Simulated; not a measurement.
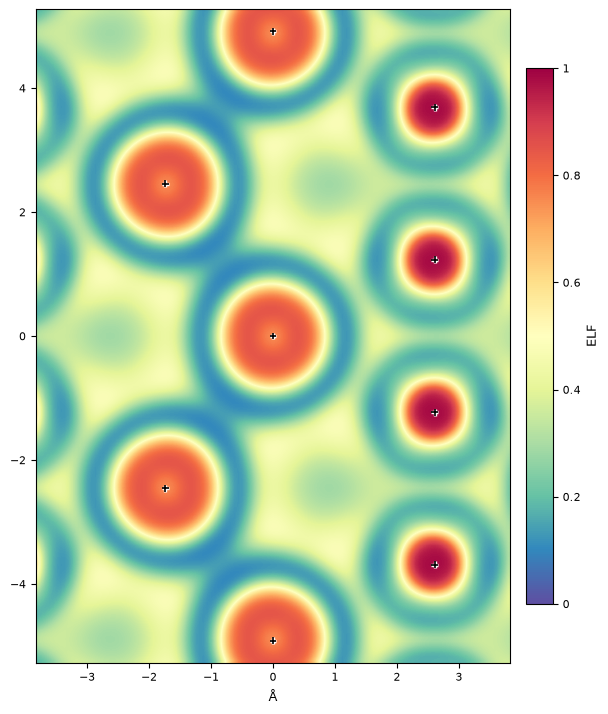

The electron localisation function on a plane through atoms (crosses mark nuclei in the plane).

All numbers below come from DFT r2SCAN, scalar-relativistic, plane waves, PAW.

Candidates:
A. HfCo2, a = 6.96 Å, b = 6.96 Å, c = 6.96 Å, α = 90.00°, β = 90.00°, γ = 90.00°. Space group Fd-3m; changed on purpose from its base cell (volume × 1.03); computed pressure about −5 GPa in this cell; spin-polarised.
B. SiS2, a = 5.37 Å, b = 5.37 Å, c = 8.74 Å, α = 90.00°, β = 90.00°, γ = 90.00°. Space group I-42d; changed on purpose from its base cell (volume × 0.94, shape and atoms relaxed); computed pressure about 2 GPa in this cell.
C. Zr2Ga, a = 6.70 Å, b = 6.70 Å, c = 5.43 Å, α = 90.00°, β = 90.00°, γ = 90.00°. Space group I4/mcm.

Which system is this?

Answer. Candidate A: HfCo2 on the (011) plane of the conventional cell, which holds Hf and Co. Co–Co (2.46 Å): the ELF is about 0.30 at the midpoint: no localised pair shows between them. Hf–Co (2.88 Å): the ELF is about 0.25 at the midpoint; no localised pair shows between them.

Wall-clock times with 6 atoms in the input: r2SCAN fixed-volume relaxation, 66 s on 2 threads; r2SCAN cell relaxation, 3.3 min on one thread; r2SCAN single point, 3.5 min on one thread. They ran on Arm Neoverse V1. Each time covers all that its run computed. The hosts were shared, so the times are rough. The program was a development build.
